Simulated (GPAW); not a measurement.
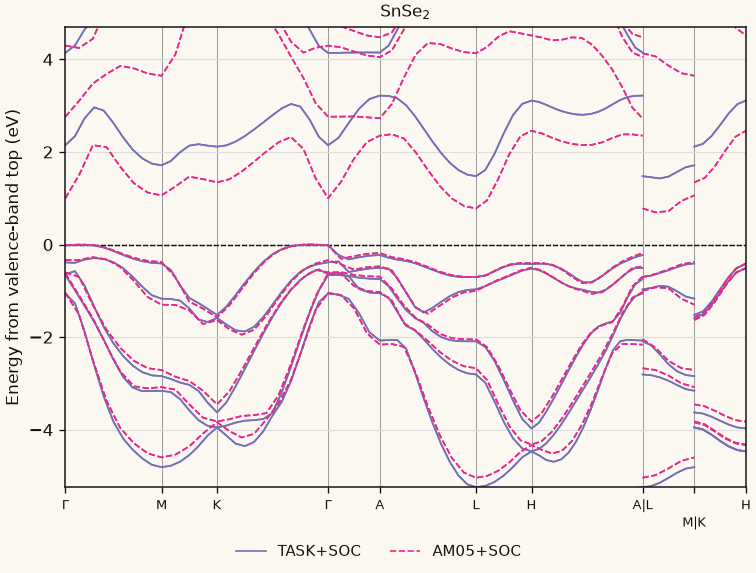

Band structures of CdI2-type SnSe$_{2}$, space group P-3m1 (No. 164), 3 atoms in the cell (a = 3.811 Å, c = 6.136 Å (hexagonal axes)), by two methods on the same cell. Each is counted from its own valence-band top.

**How do the methods compare?**

TASK+SOC gives a gap of 1.43 eV along the path and AM05+SOC gives a gap of 0.70 eV along the path.

Settings. TASK+SOC: GPAW PAW data sets (gpaw-data 1.2.1), spin-orbit coupling, no magnetisation, 6×6×3 k mesh, 600 eV cutoff, Fermi-Dirac smearing of 0.05 eV (GPAW). AM05+SOC: PAW data sets generated in the run's folder for this functional, spin-orbit coupling, no magnetisation, 6×6×3 k mesh, 600 eV cutoff, Fermi-Dirac smearing of 0.05 eV (GPAW).

The cell is at 3 GPa in AM05+SOC and 8 GPa in TASK+SOC. Spin-orbit coupling was added after a scalar SCF, so levels and gaps hold it while energy, forces, pressure and moments don't. This program's spin-orbit splittings come out too wide for heavy elements. LDA, GGA and most meta-GGA functionals understate gaps. TASK+SOC: the PAW data sets were made with another functional.

Wall times with 3 atoms in the input: AM05 band structure, 85 s on one thread of Arm Neoverse V1; TASK band structure, 4.9 min on one thread of Arm Neoverse V2. Each time covers all that its run computed. The hosts were shared, so the times are rough.
